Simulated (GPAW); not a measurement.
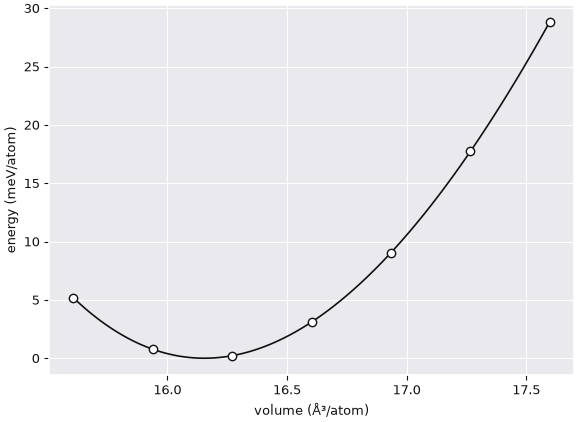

The plot gives the computed energy against volume.

Computed with GPAW 26.7.0: PAW DFT in plane waves, on a grid or in atomic orbitals, no spin polarisation; energies at scaled volumes of the given cell, shape and fractions fixed, counted from the fit's minimum, third-order Birch-Murnaghan fit. Level: PBE with D3.

> For which of these solids was it computed?
A. Cu₃N, Pm-3m (No. 221)
B. Al, Fm-3m (No. 225)
C. HgS, Fm-3m (No. 225)

B, Al: energy from 0.22 meV/atom to 28.85 meV/atom, V0 16.15 Å³/atom, B0 84 GPa. The others give: Cu₃N, energy from −0.06 meV/atom to 21.84 meV/atom, V0 13.8 Å³/atom, B0 125 GPa; HgS, energy from 0.08 meV/atom to 42.25 meV/atom, V0 20.95 Å³/atom, B0 79.4 GPa.

For HgS, limits of the calculation: spin-orbit coupling left out, heavy elements.

Time and hardware: 3 timed runs behind this (PBE+D3 equation of state) took 37 s to 3.8 min of wall time each, on one thread of Arm Neoverse V1 or Arm Neoverse V2. The hosts were shared, so the times are rough.
